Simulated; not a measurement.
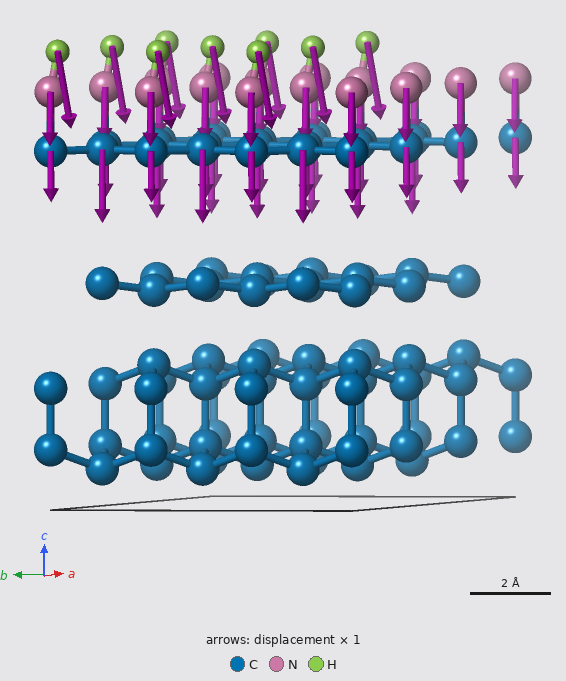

A constrained relaxation of a slab of composition HC8N (cut from the Fd-3m phase). The starting structure is drawn; purple arrows show the displacements, at their true length.

A ball-and-stick model of the 3 × 3 repeat of the cell, outlined in the plane, without the vacuum, seen from a free direction.

Case: NH put at a top C site. The slab is the (1 1 1) face of C with NH on it. 4 atoms are held fixed.

These are results of an electronic-structure code, DFT PBEsol, scalar-relativistic, plane waves, PAW, not measurements.

Input
```yaml
crystal:
  lattice:
    - [2.5129226041, 0.0, 0.0]
    - [-1.2564613021, 2.1762548129, 0.0]
    - [0.0, 0.0, 26.6683263218]
  atoms:
    - { symbol: C, position: [0.3333333333, 0.6666666667, 0.3187301631] }
    - { symbol: C, position: [0.0, 0.0, 0.3379645227] }
    - { symbol: C, position: [0.0, 0.0, 0.3956676016] }
    - { symbol: C, position: [0.6666666667, 0.3333333333, 0.4149019612] }
    - { symbol: C, position: [0.6666666667, 0.3333333333, 0.4851264275] }
    - { symbol: C, position: [0.3333333333, 0.6666666667, 0.4929052213] }
    - { symbol: C, position: [0.3333333333, 0.6666666667, 0.6185767168] }
    - { symbol: C, position: [0.0, 0.0, 0.6186586528] }
    - { symbol: "N", position: [0.0, 0.0, 0.6741551988], spin: 2.0 }
    - { symbol: H, position: [0.0490084019, -0.0428231944, 0.7116528651] }
basis:
  ecutwfc: 420
kpoints:
  mp_grid: { grid: [12, 12, 1] }
hamiltonian:
  xc: pbesol
scf:
  occupations: { method: gaussian, width: 0.05 }
output:
  forces: true
  eigenvalues: true
  populations: true
  write_density: true
  write_potential: true
  elf: true
  volumetric_format: npy
magnetization:
  spin_polarized: true
relax:
  adjacent_minimum: "off"
  f_tol: 0.03
  max_steps: 70
  constraints: [{ sites: [0, 1, 2, 3] }]
efield:
  axis: 3
  dipole_correction: true
  ramp_width: 0.04
```

Run as
```bash
dft run input.yaml --threads 2 --pin off --max-ram 5120MiB --backend cpu --events-out ev --progress --plain --runs-dir out
```

Q: Describe the change and its energy.

A: Over 17 accepted moves (18 points after the start) the energy falls by 5.893 eV per cell of the calculation. Largest force component left free by the constraints: 5.3 eV/Å at the start, 0.014 eV/Å at the end. The line search rejected the trial step at point 16 of the run, counted from 0. The atom that moves furthest is H10 (2.12 Å at 22° to the normal (−c side)). Largest moves by element: H 2.12 Å, C 1.84 Å, N 1.37 Å. The cell doesn't change. Some distances before and after: C6–C7 3.351 → 1.531 Å, C4–C5 1.873 → 1.540 Å, C7–C8 1.451 → 1.565 Å, C8–N9 1.480 → 1.405 Å. New near contacts form, among them: C4–C5 (1.87 → 1.54 Å), C6–C7 (3.35 → 1.53 Å). Bond angles that change, for instance: C8–N9–H10 168.7° → 109.6°, C7–C8–N9 90.1° → 112.8°, C7–C8–N9 90.1° → 110.5°. The program noted that the starting moments weren't kept.

Limits of the set-up: the periodic images lie only 2.5 Å apart, so the values are limited by the cell's size.

The PBEsol relaxation behind this (10 atoms in its input) needed 19 min (wall time) on 2 threads of Arm Neoverse V2, with a peak memory of 0.92 GiB. The host was shared, and the program was a development build.
